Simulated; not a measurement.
## Single-point calculation of AlGaP2

AlGaP2 (Pmn2₁, 8 atoms in the cell), computed with DFT, PBEsol, dispersion d3bj, plane waves, PAW, no spin polarisation.

The structure derives from an entry of the Crystallography Open Database.

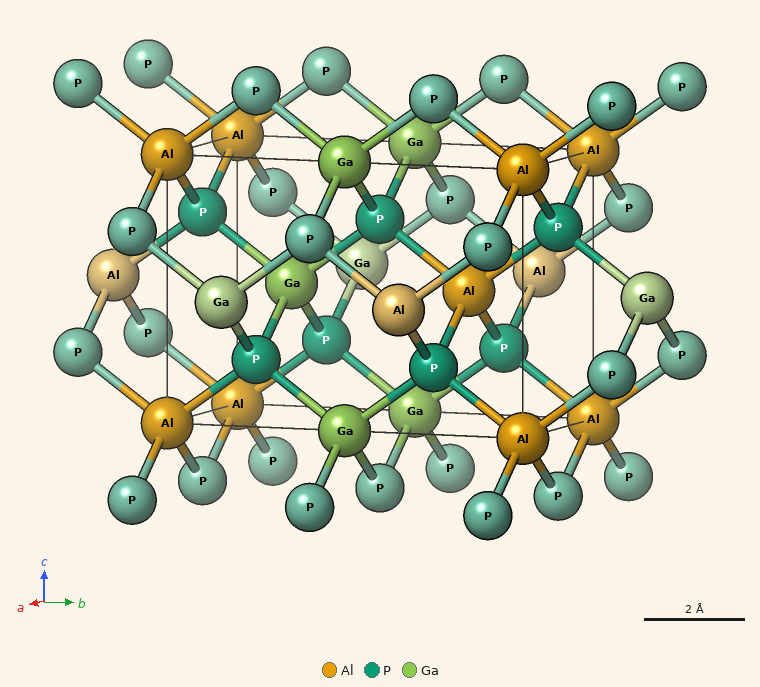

Figure 1. The input geometry (ball-and-stick view of the cell of the calculation, set on other vectors, seen slightly off an axis; neighbours outside the cell are drawn fainter).

Input:
```yaml
crystal:
  lattice:
    - [-3.8575390787, 0.0, 0.0]
    - [0.0, -5.4545000228, 0.0]
    - [0.0, 0.0, 7.716759971]
  atoms:
    - { symbol: Al, position: [0.0, -0.0001750129, -0.0003346652] }
    - { symbol: P, position: [0.0, 0.2491924397, 0.2507839166] }
    - { symbol: Al, position: [0.5, 0.4998249871, 0.2503346652] }
    - { symbol: P, position: [0.5, 0.7508977916, 0.5003530241] }
    - { symbol: Ga, position: [0.0, 8.47816e-05, 0.5010672332] }
    - { symbol: P, position: [0.0, 0.2508977916, 0.7496469759] }
    - { symbol: Ga, position: [0.5, 0.5000847816, 0.7489327668] }
    - { symbol: P, position: [0.5, 0.7491924397, 0.9992160834] }
basis:
  ecutwfc: "800 eV"
kpoints:
  mp_grid: { grid: [8, 6, 4] }
hamiltonian:
  xc: pbesol
  dispersion: d3bj
scf:
  occupations: { method: gaussian, width: 0.01 }
output:
  forces: true
  eigenvalues: true
  stress: true
```

Hardware: 2 threads of Arm Neoverse V2, 24 GiB of memory available, shared host.

Command:
```bash
dft run input.yaml --threads 2 --pin off --max-ram 5120MiB --backend cpu --events-out ev --progress --plain --runs-dir out
```

What the program printed:
```
Engine: dft, aarch64-unknown-linux-gnu
Pseudopotentials: kind: paw
Pseudopotential: Al, paw, valence charge 3, recommended cutoff 420 eV (normal), Al.paw
Pseudopotential: P, paw, valence charge 5, recommended cutoff 420 eV (normal), P.paw
Pseudopotential: Ga, paw, valence charge 13, recommended cutoff 420 eV (normal), Ga.paw
Functional definition: PBEsol
  exchange = pbesol_x
  correlation = pbesol_c
Crystal: 8 atoms, lattice volume = 162.368 Å³
Basis set: ecut = 800 eV, 8355 PW (Γ), exchange–correlation on 72×108×144 points (8 copies of the dense FFT grid, shifted against one another)
Bands: 34, of which v1, the nominal top of the filled ones, is band 26 counted from 1 (25 counted from 0)
Symmetry: 4 space group operations
Space group: Pmn21 (ITA 31), of the structure as read, at distance tolerance 5.5e-5 Å
k-points: 60 of 192 (time reversal used)
Non-local potential: Al, projectors of the file, l = 0: 2, l = 1: 2, l = 2: 1
Non-local potential: P, projectors of the file, l = 0: 2, l = 1: 2, l = 2: 2
Non-local potential: Ga, projectors of the file, l = 0: 2, l = 1: 2, l = 2: 3, l = 3: 1
PAW form: soft (Blöchl's): semilocal exchange-correlation on the pseudo side does not see the compensation charge
PAW frozen core: Al, regenerated for the run's functional, and the local potential with it (the file was generated under x = pbe(κ = 0.804, μ = 0.2195149727645171), c = pbe(β = 0.06672455060314922))
PAW frozen core: P, regenerated for the run's functional, and the local potential with it (the file was generated under x = pbe(κ = 0.804, μ = 0.2195149727645171), c = pbe(β = 0.06672455060314922))
PAW frozen core: Ga, regenerated for the run's functional, and the local potential with it (the file was generated under x = pbe(κ = 0.804, μ = 0.2195149727645171), c = pbe(β = 0.06672455060314922))
PAW one-centre angular grid: Al, 110 points (default); XC on 64 Gauss nodes
PAW one-centre angular grid: P, 110 points (default); XC on 64 Gauss nodes
PAW one-centre angular grid: Ga, 590 points (default); XC on 64 Gauss nodes
Initial density: superposition of atomic densities (neutral atoms: chi_scale 0, normalization atom), corrected by the library's trained network
Initial wavefunctions: pseudopotential atomic-orbital guess
Functional: x = pbesol(κ = 0.804, μ = 0.12345679012345678), c = pbesol(β = 0.046)
SCF iter   1: F=—  HF=-11501.780743 eV  |F-HF|=—  |Δ(HF+E_count)|=         —  Δρ=4.12e-3  dr2=4.84e-2  ethr=1.77e-3  ⟨swp⟩=8.9  Hψ=12037  notcnv=0
preconditioner: auto → Resta (q_TF=auto, 2.257 Å⁻¹)  ε∞=4.0  [insulator: Δε(μ)=1.398 eV  Ē_g=12.171 eV  σ=0.010 eV  W_gap=1.00  n_scr=32 (ndim 8)  ℏωp=21.0 eV  f_vac=0.000  D(μ)=0.00/eV (n_scr^D=0)  ε∞_Penn≈4.0]
SCF iter   2: F=—  HF=-11501.766705 eV  |F-HF|=—  |Δ(HF+E_count)|=   1.40e-2  Δρ=2.00e-3  dr2=9.88e-3  ethr=9.31e-5  ⟨swp⟩=3.4  Hψ=4416  notcnv=0  defer=181
SCF iter   3: F=—  HF=-11501.765140 eV  |F-HF|=—  |Δ(HF+E_count)|=   1.57e-3  Δρ=8.27e-4  dr2=9.27e-4  ethr=1.90e-5  ⟨swp⟩=3.0  Hψ=3992  notcnv=0  defer=121
automatic band count: iteration 3 solves 33 bands in place of 34: the levels show a gap, and the empty bands left out lie too high to hold charge; the band table lists the bands solved (type scf.n_extra_bands for more)
SCF iter   4: F=—  HF=-11501.764593 eV  |F-HF|=—  |Δ(HF+E_count)|=   5.47e-4  Δρ=3.06e-4  dr2=2.36e-4  ethr=1.78e-6  ⟨swp⟩=3.2  Hψ=4015  notcnv=0  defer=121
SCF iter   5: F=—  HF=-11501.764681 eV  |F-HF|=—  |Δ(HF+E_count)|=   8.84e-5  Δρ=9.65e-5  dr2=1.81e-5  ethr=4.53e-7  ⟨swp⟩=2.7  Hψ=2890  notcnv=0  defer=121
SCF iter   6: F=—  HF=-11501.764733 eV  |F-HF|=—  |Δ(HF+E_count)|=   5.14e-5  Δρ=1.77e-5  dr2=4.76e-7  ethr=3.48e-8  ⟨swp⟩=2.0  Hψ=3419  notcnv=0  defer=121
SCF iter   7: F=-11501.764733 eV  HF=-11501.764733 eV  |F-HF|=4.20e-8  |Δ(HF+E_count)|=   6.60e-7  Δρ=4.39e-6  dr2=5.86e-8  ethr=1.92e-10  ⟨swp⟩=13.2  Hψ=12100  notcnv=0
SCF 1 converged in 7 iterations: F = -11501.764733 eV  dr2 = 5.86e-8
  greatest PAW one-centre occupation: 0.994 electrons in one spin orbital (limit 2), on the Ga atom at site 4 (counted from 0), in its partial waves of l = 2
SCF converged after 7 iterations
Free energy (F): -11501.764733 eV
Harris-Foulkes:  -11501.764733 eV  (|F-HF|=4.20e-8)
Internal energy: -11501.764733 eV  (E = F + TS)
E sigma→0 (E₀):  -11501.764733 eV
Fermi energy:    6.720195 eV
--- Per-component energies (eV) ---
  E_band       = -128.128193
  E_kinetic    = 559.413949
  E_local      = -5387.516420  (includes V_loc(G=0)·N_el)
  E_nonlocal   = 1010.670695
  E_hartree    = 2484.541804
  E_xc         = -460.312724
  E_vxc        = -417.910191  (∫ρ·V_xc dr)
  E_paw        = -7026.133889  (= ΣΔE_a)
  E_vpaw       = -861.878043  (= ΣTr[D̂ρ^β])
  E_aug_tail   = -0.000003  (compensation charges beyond the density's cutoff)
  E_ewald      = -2682.178164
  E_disp       = -2.198601  (pairwise vdW)
  E_core_change = 1.948618  (= ΣΔE_core)
  E_smearing   = -0.000000  (= −TS)
  E_closure    = -0.000000  (closes the sum)
  Σ components = -11501.764733   (vs F -11501.764733, Δ=0.00e0)
--- Forces (eV/Å), atoms counted from 1 ---
  atom   1  Al    -0.00000000     0.00137274     0.00331958
  atom   2  P      0.00000000    -0.00057733    -0.00252378
  atom   3  Al    -0.00000000     0.00137274    -0.00331958
  atom   4  P      0.00000000    -0.00133357    -0.00235408
  atom   5  Ga    -0.00000000     0.00054574     0.00209120
  atom   6  P      0.00000000    -0.00133357     0.00235408
  atom   7  Ga    -0.00000000     0.00054574    -0.00209120
  atom   8  P      0.00000000    -0.00057733     0.00252378
  max |Σ_I F_I| component: 1.52e-5 eV/Å
--- Stress (GPa, compression-positive) ---
       -2.142096      -0.000000       0.000000
       -0.000000      -2.153685      -0.000000
        0.000000      -0.000000      -2.156834
  P = ⅓ Tr σ = -2.1509 GPa (-21.509 kbar)
--- Band table (eV; the first three rows and the last of 60) ---
  k-point 0: bands = ["-8.4261", "-8.3760", "-8.3608", "-8.3361", "-8.3204", "-8.3030", "-8.2727", "-8.2543", "-8.2537", "-8.2433", "-6.0604", "-4.3085", "-4.2692", "-3.3480", "-0.2036", "1.0801", "1.2230", "2.8163", "2.8262", "3.5714", "3.5771", "4.9476", "4.9576", "5.9829", "5.9879", "5.9942", "7.4462", "7.9801", "8.3713", "9.4245", "9.5037", "10.1389", "10.1425"]
  k-point 1: bands = ["-8.4260", "-8.3756", "-8.3617", "-8.3361", "-8.3206", "-8.3030", "-8.2727", "-8.2543", "-8.2537", "-8.2433", "-5.9447", "-4.9495", "-3.6921", "-3.3348", "-0.2116", "0.6358", "2.1485", "2.2198", "2.9961", "3.6740", "3.7513", "4.4294", "5.0390", "5.4273", "5.6465", "5.9596", "7.7724", "8.6337", "8.7637", "9.1229", "9.8708", "10.1413", "10.2636"]
  k-point 2: bands = ["-8.4259", "-8.3750", "-8.3627", "-8.3361", "-8.3207", "-8.3030", "-8.2726", "-8.2543", "-8.2536", "-8.2433", "-5.7202", "-5.3727", "-3.3858", "-3.3787", "-0.2248", "0.5451", "2.2123", "2.2994", "3.2853", "3.7475", "3.9278", "4.0225", "4.6930", "4.8833", "5.6781", "5.8814", "8.1218", "8.2316", "9.2680", "9.8221", "10.2969", "10.3582", "10.5437"]
  k-point 59: bands = ["-8.4156", "-8.4156", "-8.3401", "-8.3401", "-8.3127", "-8.3127", "-8.2623", "-8.2623", "-8.2472", "-8.2472", "-3.8760", "-3.8760", "-3.6764", "-3.6764", "-0.2488", "-0.2488", "0.5441", "0.5441", "2.9494", "2.9494", "3.1735", "3.1735", "4.2072", "4.2072", "4.3104", "4.3104", "9.3742", "9.3742", "9.9773", "9.9773", "10.1166", "10.1166", "10.3586"]
```

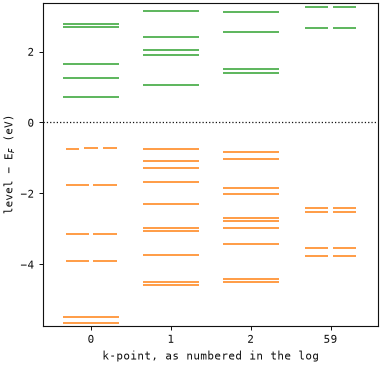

Figure 2. Kohn–Sham levels near the Fermi level (dotted) at the few k-points that the log prints; levels within 0.02 eV of each other stand side by side. Among these points the highest filled and lowest empty levels are 1.45 eV apart, which is the gap on the mesh.

Summary:

```tsv
quantity	value
outcome	converged
space group (tolerance 0.01 Å)	Pmn2₁ (31)
electrons treated	52
free energy	−11501.7647 eV
Fermi energy	6.720 eV
gap on the k-point mesh	1.45 eV
pressure	−2.15 GPa
largest force (length of the vector)	0.004 eV/Å
wall time	31 s (CPU time 62 s)
peak memory	0.95 GiB
```

Notes:

Settings chosen away from the usual ones: hamiltonian.dispersion set to d3bj; basis.ecutwfc set to 800 eV (from 420); scf.occupations.width set to 0.01 (from 0.02).
